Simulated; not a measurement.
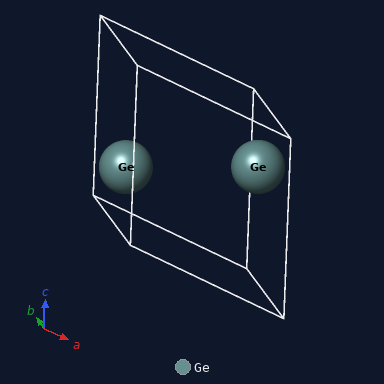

System: Ge, space group Imma (No. 74). The picture shows the cell.

Structure:
```yaml
crystal:
  lattice:
    - [-2.49590, 2.65086, 1.43695]
    - [2.49590, -2.65086, 1.43695]
    - [2.49590, 2.65086, -1.43695]
  atoms:
    - { symbol: Ge, position: [0.18594, 0.93594, 0.25000] }
    - { symbol: Ge, position: [0.81406, 0.06406, 0.75000] }
```

How it was computed, with an electronic-structure code: deformation of a crystal at fixed volume, lengths along the axis scaled against those across it, fractional coordinates fixed, by plane-wave density functional theory with PAW datasets, free energies less that of the undisturbed cell, pressure positive in compression; scalar-relativistic. Level: r2SCAN, no spin polarisation.

- wave cutoff: 500 eV
- k mesh: 22×22×22
- occupations: Gaussian
- smearing width: 0.15 eV
- k shift: (0, 0, 0) (mesh steps)
- start: as given
- path: axial
- axis direction: (0, 0, 1) (Cartesian unit vector)

Describe the result: the energy change and pressure against relative axial ratio. The relative axial ratio takes the values 0.80, 0.85, 0.92, 0.96, 1.00, 1.05, 1.10, 1.20, 1.30.

The energy change is 170 meV/atom at relative axial ratio 0.80 and 96 meV/atom at 1.30; the lowest computed point is at relative axial ratio 1.00 (0 meV/atom). The pressure goes from 3.398 GPa at relative axial ratio 0.80 to 3.365 GPa at 1.30, not monotonically, with a low of −1.361 GPa at 1.00, and changes sign near 0.88 and 1.13.

```json
{"axial ratio relative to the start": "0.80", "energy change (meV/atom)": "170", "pressure (GPa)": "3.398"}
{"axial ratio relative to the start": "0.85", "energy change (meV/atom)": "83", "pressure (GPa)": "0.834"}
{"axial ratio relative to the start": "0.92", "energy change (meV/atom)": "21", "pressure (GPa)": "-0.977"}
{"axial ratio relative to the start": "0.96", "energy change (meV/atom)": "5", "pressure (GPa)": "-1.341"}
{"axial ratio relative to the start": "1.00", "energy change (meV/atom)": "0", "pressure (GPa)": "-1.361"}
{"axial ratio relative to the start": "1.05", "energy change (meV/atom)": "3", "pressure (GPa)": "-1.078"}
{"axial ratio relative to the start": "1.10", "energy change (meV/atom)": "14", "pressure (GPa)": "-0.462"}
{"axial ratio relative to the start": "1.20", "energy change (meV/atom)": "51", "pressure (GPa)": "1.279"}
{"axial ratio relative to the start": "1.30", "energy change (meV/atom)": "96", "pressure (GPa)": "3.365"}
```

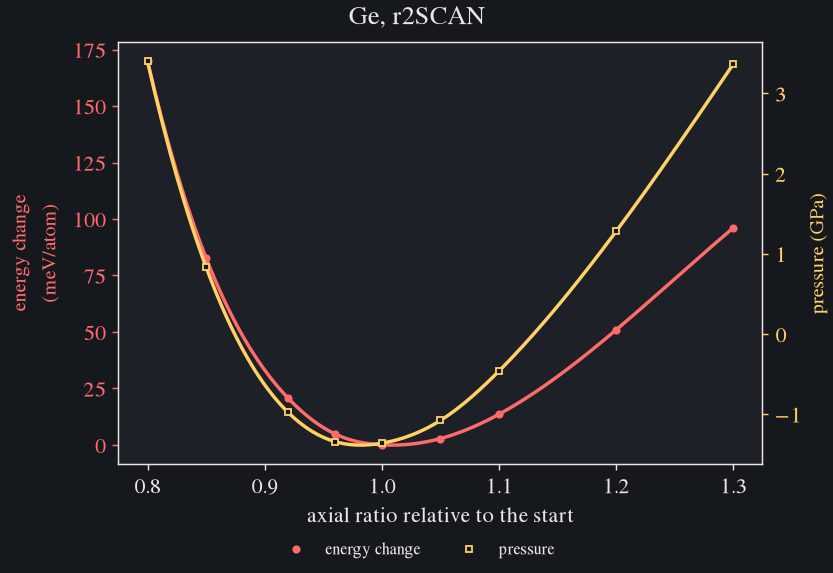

Note: reference crystal is not relaxed; the atomic fractions, and in a volume scan the shape, are frozen while scaling, which makes layered, chain and framework solids too stiff.

Run times: 9 of the runs behind this (r2SCAN single point; inputs of 2 atoms) took 71 to 95 s of wall time each (median 76 s), on one thread of Intel Xeon at 2.7 GHz. Launch command: `dft run input.yaml --threads 1 --pin off --max-ram 2560MiB --backend cpu --events-out ev --progress --plain --runs-dir out`. The hosts were shared, so the times are rough. The program was a development build.
